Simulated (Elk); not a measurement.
Cell and atoms:

```
Cd S
1.0
     5.82000    0.00000    0.00000
     0.00000    5.82000    0.00000
     0.00000    0.00000    5.82000
Cd S
4 4
Direct
  0.00000 0.00000 0.00000
  0.00000 0.50000 0.50000
  0.50000 0.00000 0.50000
  0.50000 0.50000 0.00000
  0.25000 0.25000 0.25000
  0.25000 0.75000 0.75000
  0.75000 0.25000 0.75000
  0.75000 0.75000 0.25000
```

Q: Work out the structure from the coordinates.

A: The material is CdS. It is face-centred cubic, space group F-43m (No. 216). The structure is of the kind named zinc blende (sphalerite type). In the cell are 4 Cd, 4 S, which makes 4 formula units. Each Cd atom is coordinated by four S in a tetrahedral arrangement at 2.52 Å. Each S has four Cd in a tetrahedral arrangement at 2.52 Å. The bonds build a three-dimensional framework.

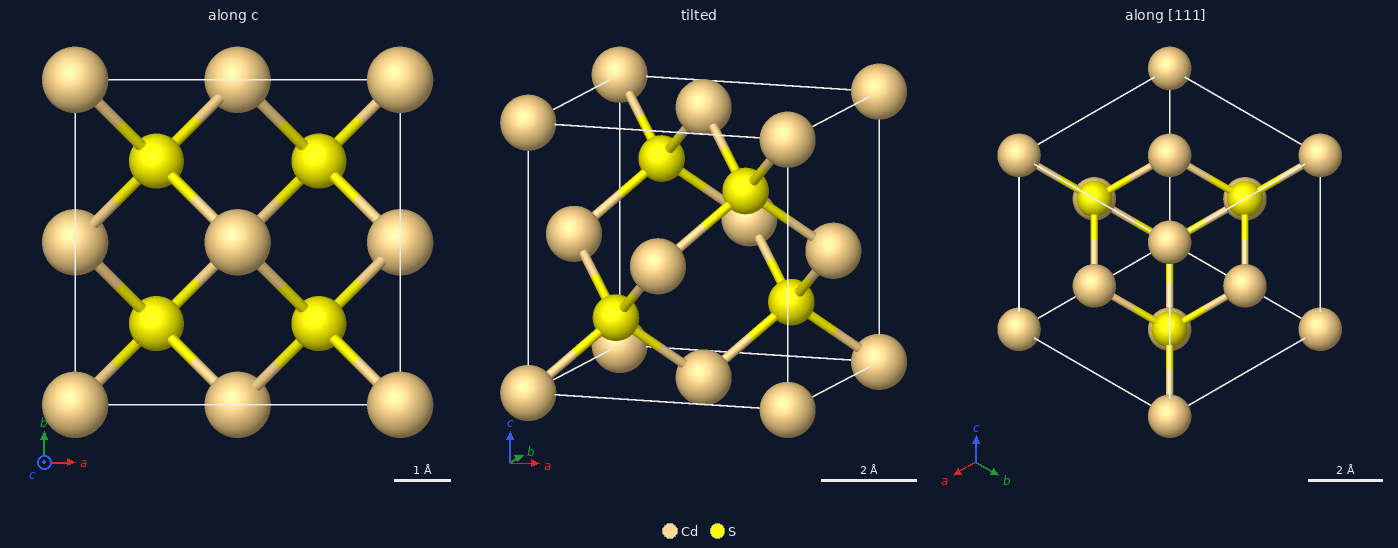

Crystal structure, ball-and-stick style, seen along the c axis, slightly off an axis and along [111]. The edges of the conventional unit cell are marked.

Starting structure: a structure as deposited in the Crystallography Open Database. Earlier steps of the study may have refined or changed the cell and positions. A calculation with Elk used it as input.

Timing: the Elk run behind this (2 atoms in its input) took 2.1 min (wall time) on one thread (processor not recorded).
